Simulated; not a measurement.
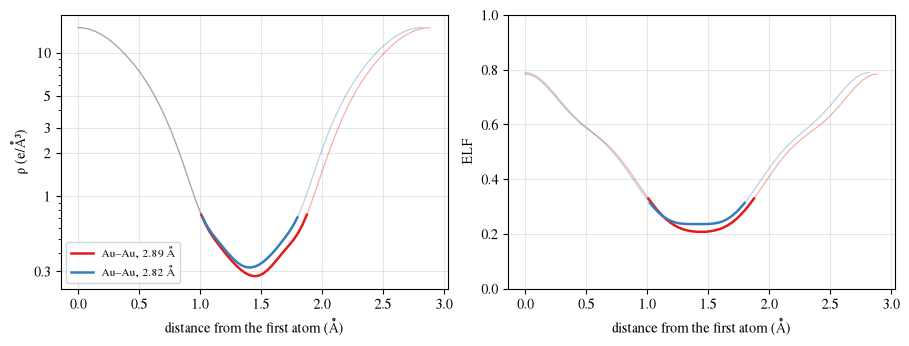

Au (slab). Valence electron density and electron localisation function along straight lines between neighbouring atoms. Thin, pale parts lie inside the atomic spheres.

Changed on purpose from its base cell (repeats removed: 2); computed without spin polarisation.

These are results of DFT PBEsol, scalar-relativistic, plane waves, PAW, not measurements.

Core electrons are frozen (PAW), and the valence fields are smoothed inside the atomic spheres.

```
CELL_PARAMETERS angstrom
2.82003 0.00000 0.00000
-1.41002 2.51700 0.00000
0.00000 0.00000 19.80068
ATOMIC_POSITIONS crystal
Au 0.33614 0.67227 0.37877
Au 0.66386 0.32773 0.50000
Au 0.33614 0.67227 0.62123
```

> What can be read from the curves?

Au–Au (2.89 Å): ρ is about 0.28 e/Å³ halfway; the ELF is about 0.20 at the midpoint: no shared electron pair shows on this line.
Au–Au (2.82 Å): ρ is about 0.32 e/Å³ halfway; the ELF is about 0.25 at the midpoint (no shared electron pair shows on this line).

Cost: the PBEsol single point behind this (3 atoms in its input) took 16 s (wall time) on one thread of Intel Xeon 6975P-C (Granite Rapids), with a peak memory of 0.48 GiB. The host was shared, so the time is rough. The program was a development build.
